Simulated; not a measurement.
System: Si₂Mo, space group I4/mmm (No. 139).

The given structure:
```xyz
3
Lattice="-1.5950 1.5950 3.9107 1.5950 -1.5950 3.9107 1.5950 1.5950 -3.9107" Properties=species:S:1:pos:R:3 pbc="T T T"
Si    0.0000    0.0000    2.6206
Si    0.0000    0.0000    5.2008
Mo    0.0000    0.0000    0.0000
```

Calculation: one atom of a crystal moved over a plane, all else fixed, by plane-wave density functional theory with PAW datasets, free energies less that of the undisturbed cell. Level: PBEsol, no spin polarisation.

wave cutoff 420 eV; k mesh 20×20×20; occupations Gaussian; smearing width 0.15 eV; k shift (0, 0, 0) (mesh steps); start relaxed; moved atom 3; direction 1 (0.7071, 0.7071, 0) (Cartesian unit vector); direction 2 (0, 0, 1) (Cartesian unit vector).

Predict the map of the energy change over displacement d2 and displacement d1. The grid: displacement d2 −0.3, −0.15, 0, 0.15, 0.3 Å; displacement d1 −0.3, −0.15, 0, 0.15, 0.3 Å.

At the origin the energy is lower than all eight neighbouring grid points, so a minimum lies at or close to the given structure. The energy change is least, 0.00 eV/cell, at displacement d2 of 0 Å and displacement d1 of 0 Å, and largest, 1.21 eV/cell, at displacement d2 of −0.3 Å and displacement d1 of −0.3 Å (and at equivalent points).

Energy change (eV/cell); rows displacement d1 (Å), columns displacement d2 (Å):
```csv
,-0.3,-0.15,0,0.15,0.3
-0.3,1.21,0.68,0.51,0.68,1.21
-0.15,0.76,0.27,0.12,0.27,0.76
0,0.62,0.15,0.00,0.15,0.62
0.15,0.76,0.27,0.12,0.27,0.76
0.3,1.21,0.68,0.51,0.68,1.21
```

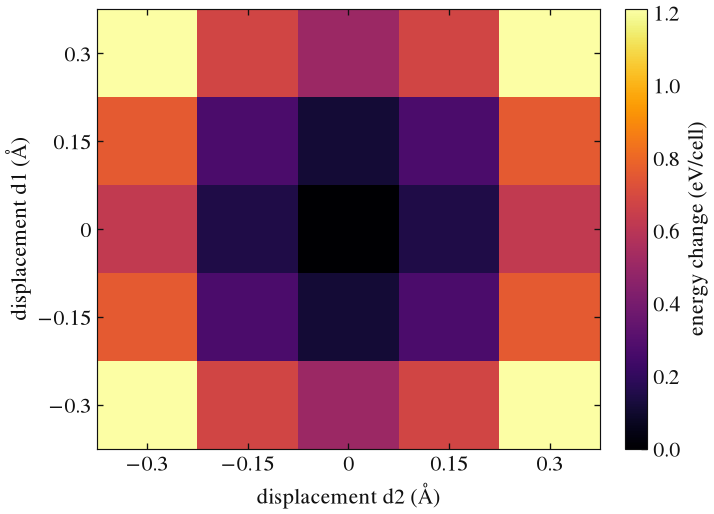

Cost: 9 of the runs behind this (PBEsol single point; inputs of 3 atoms) took 13 to 43 s of wall time each (median 41 s), on 1 to 2 threads of Arm Neoverse V2 or Intel Xeon Platinum 8488C (Sapphire Rapids). Launch command of the longest: `dft run input.yaml --threads 2 --pin off --max-ram 5120MiB --backend cpu --events-out ev --progress --plain --runs-dir out`. The hosts were shared, and the program was a development build.
